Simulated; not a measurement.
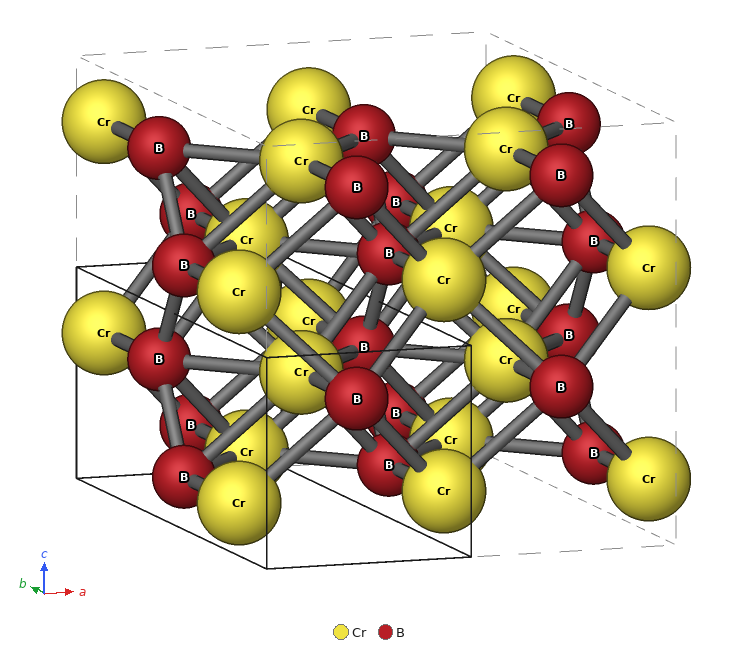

Ball-and-stick drawing of the structure, looking slightly off an axis. One conventional unit cell is drawn solid; the view covers 2×1×2 cells.

Give a description of the structure.

- The material is CrB.
- It belongs to space group Cmcm (No. 63) and has a base-centred orthorhombic lattice.
- It has 8 atoms to the cell (4 Cr, 4 B).
- Each Cr atom is coordinated by seven B. B bonds to seven Cr and two B. Some metal-metal contacts may not be counted.
- The bonds build a three-dimensional framework.

Provenance: a structure as deposited in the Crystallography Open Database. A calculation with the program used it as input.

At this level of theory the cell isn't at rest (stretched, at -6 GPa), so its distances can differ from those at equilibrium, the more so the softer the solid.

The run behind this (4 atoms in its input) took 4.1 s on 2 threads (processor not recorded). The program was a development build.
